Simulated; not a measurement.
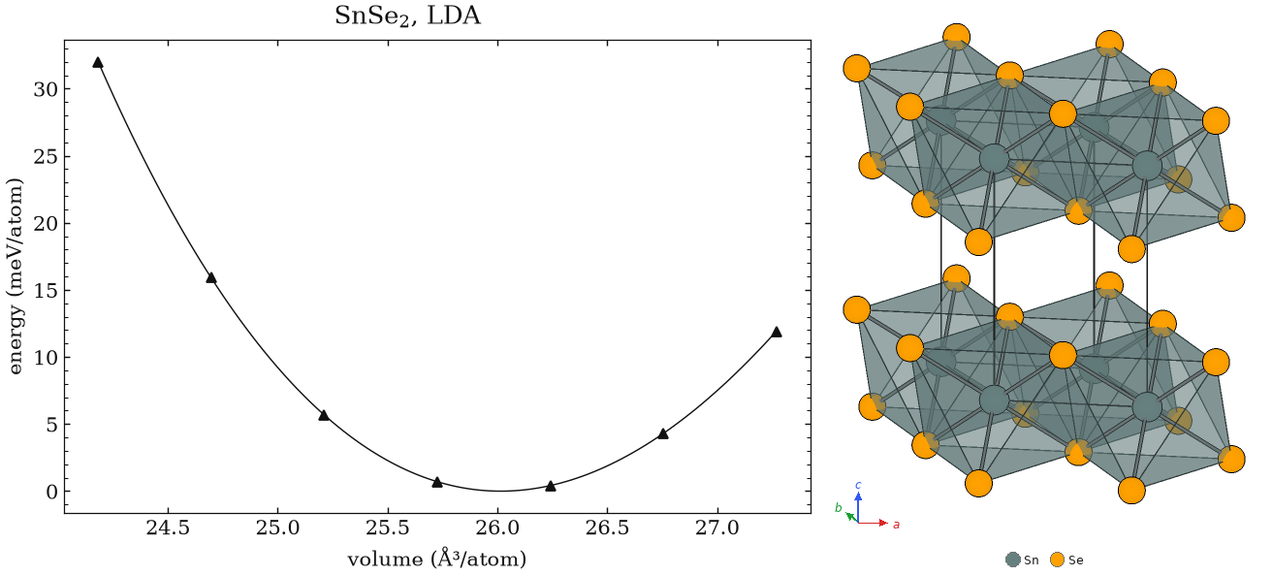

The plot gives the computed energy against volume for SnSe₂, space group P-3m1 (No. 164). The conventional cell is drawn beside the plot.

Starting cell:
```
CELL_PARAMETERS angstrom
3.81100 0.00000 0.00000
-1.90550 3.30042 0.00000
0.00000 0.00000 6.13600
ATOMIC_POSITIONS crystal
Sn 0.00000 0.00000 0.00000
Se 0.66667 0.33333 0.75100
Se 0.33333 0.66667 0.24900
```

How it was computed, with an electronic-structure code: all-electron LAPW DFT, no spin polarisation; energies at scaled volumes of the given cell, shape and fractions fixed, counted from the fit's minimum, third-order Birch-Murnaghan fit. Level: LDA.

- k mesh: 8×8×5
- occupations: Fermi–Dirac
- smearing width: 0.05 eV
- potentials: all electron LAPW, scalar relativistic
- program settings: basis error eV/atom 0.002

This calculation gives: equilibrium volume 26.02 Å³/atom and bulk modulus 69.1 GPa.

Now Sn is replaced by Zr on all its sites, which gives ZrSe₂ in the same structure. How do these quantities change?

The equilibrium volume falls from 26.02 to 24.78 Å³/atom (−4.8 %) and the bulk modulus rises from 69.1 to 86.5 GPa (+25 %).

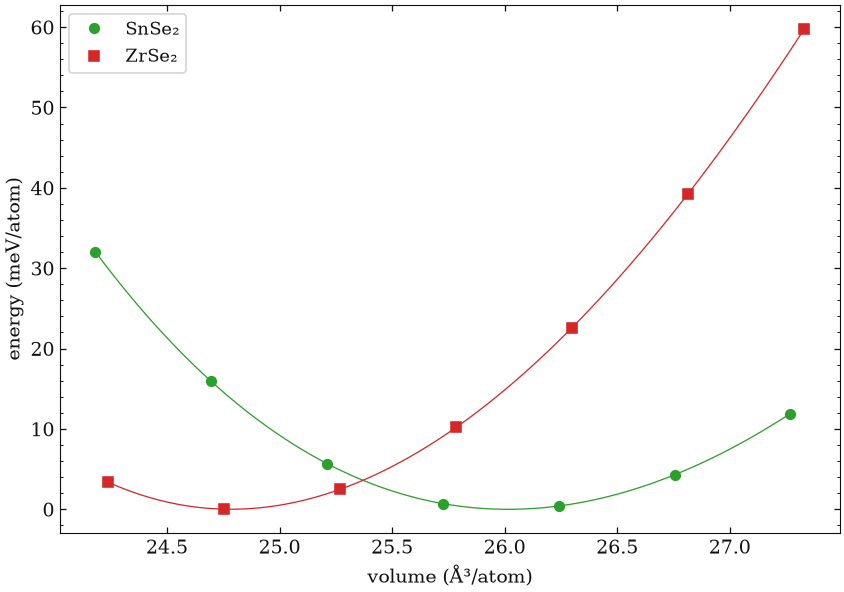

The two results together.

For both, limits of the calculation: the atomic fractions, and in a volume scan the shape, are frozen while scaling, which makes layered, chain and framework solids too stiff.

V0 and the bulk modulus come from third-order Birch–Murnaghan fits.

Of two timed runs behind this (LDA equation of state; inputs of 3 atoms), the shorter took 50 s of wall time and the longer 1.8 min, on 2 threads of Intel Xeon 6975P-C (Granite Rapids) or Intel Xeon Platinum 8375C (Ice Lake). The hosts were shared with other jobs. The program was a development build.
